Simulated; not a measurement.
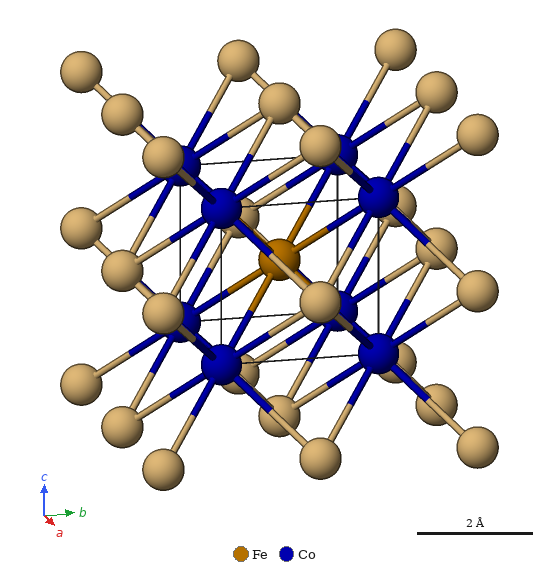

A ball-and-stick rendering, viewed slightly off an axis. Lines trace the edges of the conventional unit cell. Atoms just outside the outline that bond to atoms inside are added, in fainter colours. Cell: a = 2.84 Å, b = 2.84 Å, c = 2.84 Å, α = 90.00°, β = 90.00°, γ = 90.00°.

The starting point was a structure as deposited in the Crystallography Open Database. Earlier steps of the study may have refined or changed the cell and positions. It was run through an electronic-structure code as a DFT input.

What structure is drawn here?

Answer. It has the composition FeCo. It takes space group Pm-3m (No. 221) on a primitive cubic lattice. The structure is of the kind named caesium chloride (CsCl, B2) type. Content of the cell: 1 Fe, 1 Co (Z = 1). Each Fe has eight Co in a cubic arrangement at about 2.5 Å. Each Co is bonded to eight Fe in a cubic arrangement at about 2.5 Å. Some metal-metal contacts may not be counted. The bonds build a three-dimensional framework.

Electronic-structure method: unnamed code, DFT r2SCAN, scalar-relativistic, plane waves, PAW. Parameters: plane waves up to 500 eV, Brillouin-zone sampling on a 12×12×12 mesh, Gaussian smearing of 0.05 eV, collinear spins.

Which atoms carry magnetic moments in this run, and how do they order?

Answer. The state reached is ferromagnetic. Sizes: Fe 3.1 μB and Co 2.0 μB; net moment 4.8 μB in the run's cell of 2 atoms.

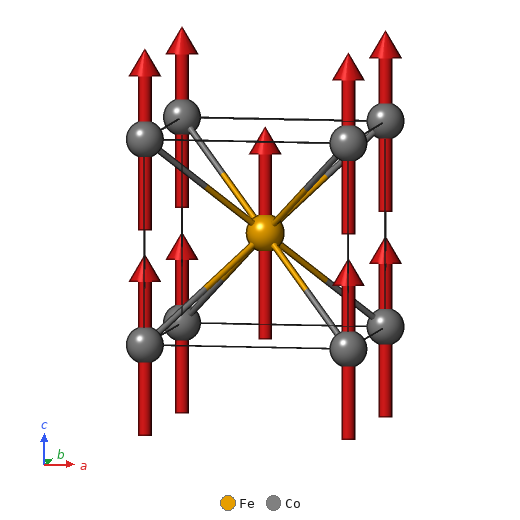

Site moments above 0.25 μB as arrows, small induced ones on non-metal atoms left out (red along the largest or up, blue against, purple across). The run's cell of 2 atoms is drawn.

What is the electronic character?

Answer. No gap: in this calculation bands cross the Fermi level.

How charged are the atoms, by the Bader scheme?

Answer. Fe +0.27 e; Co -0.27 e.

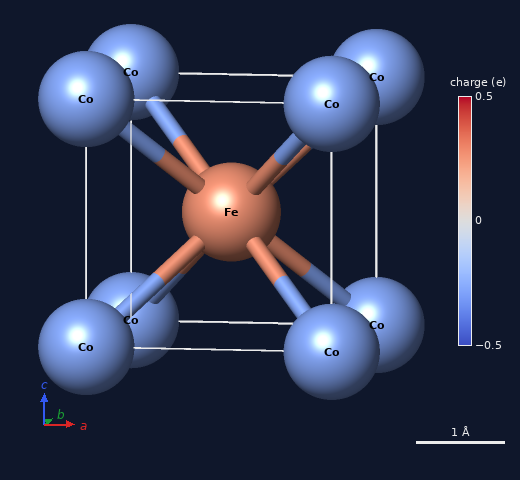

The atoms coloured by those charges. The run's cell of 2 atoms is drawn.

Does this geometry sit at a stationary point of the energy?

Answer. Yes. All forces vanish to within 0.01 eV/Å. The pressure is 0.0 GPa, close to zero.

The run behind this (2 atoms in its input, 2 SCF iterations) took 13 s (wall time) on 4 threads of Arm Neoverse V2, with a peak memory of 0.5 GiB. Launch command: `dft run input.yaml --threads 4 --pin off --max-ram 7168MiB --backend cpu --events-out ev --progress --plain --runs-dir out`. The host was shared, so the time is rough. The program was a development build.
